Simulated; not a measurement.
**SiO₂: density, localisation and related maps**

Input file:

```
crystal:
  lattice:
    - [5.0690738885, 0.0, 0.0]
    - [-2.5345369442, 4.3899467611, 0.0]
    - [0.0, 0.0, 8.55848854]
  atoms:
    - { symbol: Si, position: [0.3333333333, 0.6666666667, 0.4371258] }
    - { symbol: Si, position: [0.3333333333, 0.6666666667, 0.0628742] }
    - { symbol: Si, position: [0.6666666667, 0.3333333333, 0.5628742] }
    - { symbol: Si, position: [0.6666666667, 0.3333333333, 0.9371258] }
    - { symbol: O, position: [0.421258745, 0.0, 0.0] }
    - { symbol: O, position: [0.3333333333, 0.6666666667, 0.25] }
    - { symbol: O, position: [0.6666666667, 0.3333333333, 0.75] }
    - { symbol: O, position: [0.0, 0.578741255, 0.5] }
    - { symbol: O, position: [0.578741255, 0.578741255, 0.0] }
    - { symbol: O, position: [0.578741255, 0.0, 0.5] }
    - { symbol: O, position: [0.421258745, 0.421258745, 0.5] }
    - { symbol: O, position: [0.0, 0.421258745, 0.0] }
hamiltonian:
  xc: r2scan
  pseudopotentials: { kind: paw }
kpoints:
  mp_grid: { grid: [6, 6, 3] }
  band_path:
    path:
      - [[0.0, 0.0, 0.0], [0.5, 0.0, 0.0], [0.3333333333, 0.3333333333, 0.0], [0.0, 0.0, 0.0], [0.0, 0.0, 0.5], [0.5, 0.0, 0.5], [0.3333333333, 0.3333333333, 0.5], [0.0, 0.0, 0.5]]
      - [[0.5, 0.0, 0.5], [0.5, 0.0, 0.0]]
      - [[0.3333333333, 0.3333333333, 0.0], [0.3333333333, 0.3333333333, 0.5]]
    npoints: 10
scf:
  occupations: { method: fermi_dirac, width: 0.05 }
  n_extra_bands: 30
output:
  forces: true
  stress: true
  eigenvalues: true
  fatbands: false
  write_density: true
  write_potential: true
  elf: true
  volumetric_format: npy
```

Launched as:

```sh
dft run input.yaml --threads 4 --pin off --max-ram 11264MiB --backend cpu --events-out ev --progress --plain --runs-dir out
```

Below, planes, directions and counts refer to the conventional cell (a = 5.07 Å, b = 5.07 Å, c = 8.56 Å, α = 90.00°, β = 90.00°, γ = 120.00°).

Space group P6₃22; a cell that goes back to a database of computed crystals (as listed there, or changed since), not necessarily the ambient phase.

Level of theory: Kohn-Sham DFT of a periodic cell, r2SCAN, built-in PAW.

In a PAW calculation such maps are meaningful between the atoms, not at the nuclei.

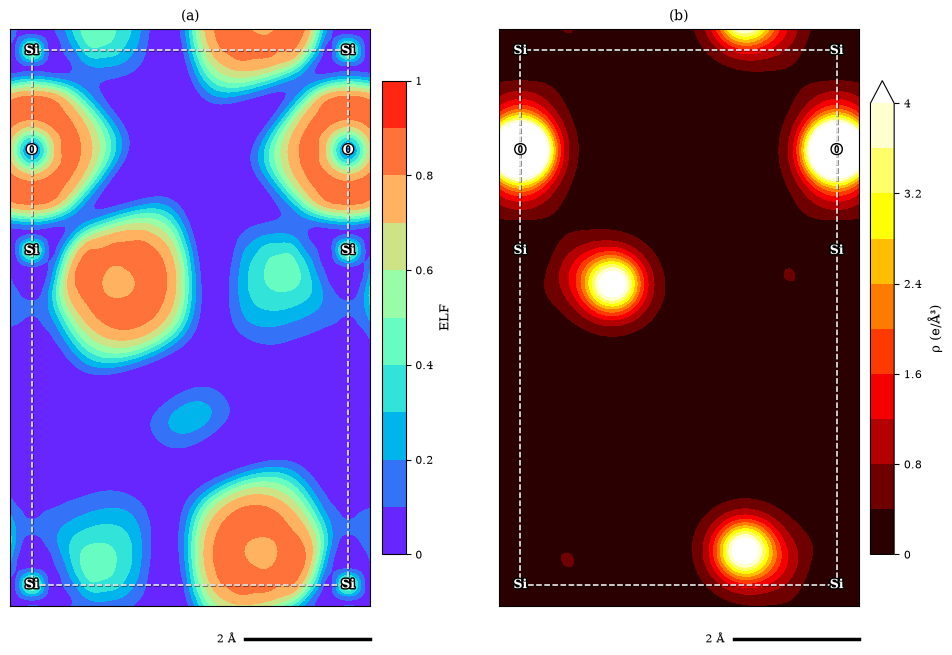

Figure 1. (a) ELF; (b) valence pseudo-density on the (100) plane of the conventional cell.

> What do the fields say about this system?

The plane passes through Si and O nuclei.
Atoms just off the plane (O, 0.4 Å away) can leave unmarked features too.
Si–O (1.60 Å): the density is about 1.3 e/Å³ at the midpoint; the ELF peaks at about 0.85 between the atoms; a polar covalent bond.
The density dies away to nearly zero in the voids.
The ELF also peaks beside O, away from the bonds: lone-pair regions.

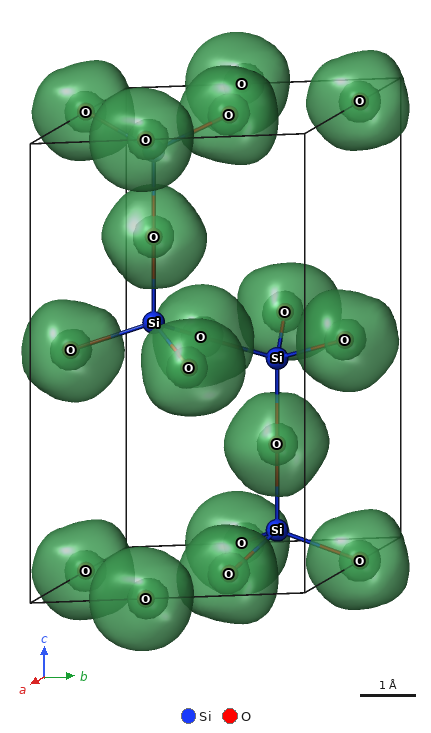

Figure 2. Isosurface of the electron localisation function at 0.7 (green), seen slightly off an axis. Core shells and regions of very low density are left out. Sticks mark near contacts.

> Identify the bonds, lone pairs and shells in this picture.

The ELF exceeds this value in eight regions on O in which the atom's valence shell and bonds are merged, counted in one cell of 12 atoms. Regions shared between cells count once.

> Does the calculation give a band gap?

It is gapped, with a Kohn–Sham gap of 6.2 eV on the k-point mesh (the band edges may lie off the mesh, which would make the gap smaller).

Run time: the r2SCAN band structure behind this (12 atoms in its input) needed 27 s on 4 threads of Arm Neoverse V2, with a peak memory of 1.4 GiB. The host was shared, so the time is rough. The program was a development build.
